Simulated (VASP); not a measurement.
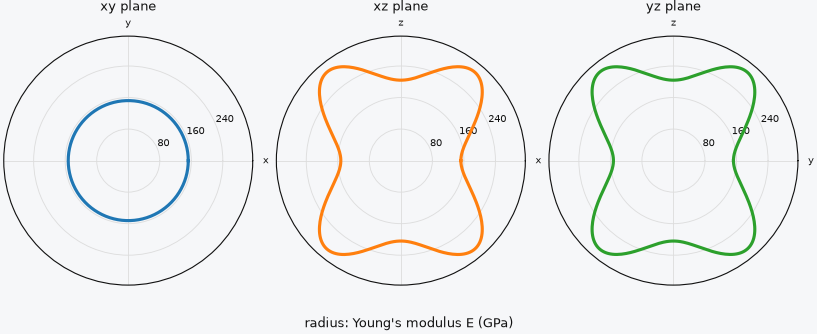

Plotted: Young's modulus as a function of direction in the xy, xz and yz planes for TiSe, space group P6_3/mmc (No. 194).

Starting cell:
```
CELL_PARAMETERS angstrom
3.33413 0.00031 0.00007
-1.66679 2.88709 0.00028
0.00027 -0.00087 6.72833
ATOMIC_POSITIONS crystal
Se 0.66656 0.33330 0.74999
Se 0.33344 0.66670 0.25001
Ti 0.00000 0.00000 0.50000
Ti 0.00000 0.00000 0.00000
```

Calculation (VASP 6.6.1): plane-wave DFT, no spin polarisation; elastic constants in Voigt order on the axes of the given cell. Level: AM05 with D4.

- k mesh: 7×7×4
- occupations: Fermi–Dirac
- smearing width: 0.1 eV
- potentials: VASP PAW PBE potentials, minimal
- wave cutoff: 580 eV
- read at: relaxed cell

The cell shown is the relaxed one, at which the result was read.

How anisotropic is Young's modulus?

Answer. Over all directions E runs from 152 to 292 GPa, a ratio of 1.92.

What is E along the Cartesian axes and along their diagonal?

Answer. E is 152 GPa along x, 152 GPa along y and 204 GPa along z, and 248 GPa along the body diagonal x + y + z.

Note: strain relaxed away.

Cost: the AM05+D4 elastic-constant run behind this (4 atoms in its input) needed 29 min of wall time on one MPI rank of Intel Xeon 6975P-C (Granite Rapids). Command: `mpirun -np 1 vasp_std > vasp.out`. The host was shared, so the time is rough.
